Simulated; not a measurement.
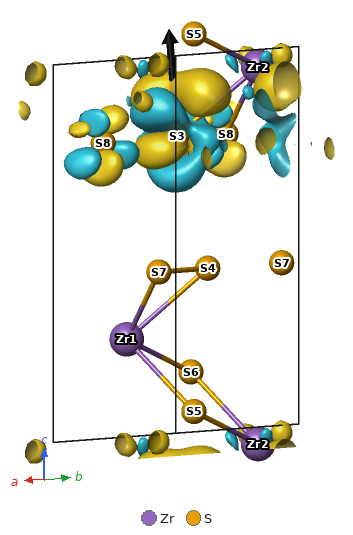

Figure 1: ZrS3. S3 was moved by 0.05 Å roughly along [0 0 1] in the axes of the cell drawn (arrow, not to scale). Change of the density less the rigid motion of the neutral atom's own density: yellow surfaces at +0.003 and cyan ones at −0.003 e/Å³, in the cell of the calculation (origin moved) seen along [110].

Space group P2_1/m. The cell comes from a database of computed structures, not from a measurement. Not relaxed before the move (largest force component 0.4 eV/Å).

Method: DFT PBE, scalar-relativistic, plane waves, PAW.

Core electrons are frozen (PAW), so the fields are smoothed inside the atomic spheres.

> How do the electrons respond beyond following the atom?

About 0.05 e is rearranged in the cell. Outside the cores the largest gain lies at the edge of the masked core of S, and the largest loss lies there too, on other sides.

> What restoring force does the calculation give for this move?

The force on it changes by 0.24 eV/Å along the move, against it: a stiffness of about 4.9 eV/Å² for this sublattice shift.

Run times: 56 s (moved atom) and 43 s (base cell), on 2 threads of AMD EPYC 7R43 64-Core Processor (Zen 3) (shared host).
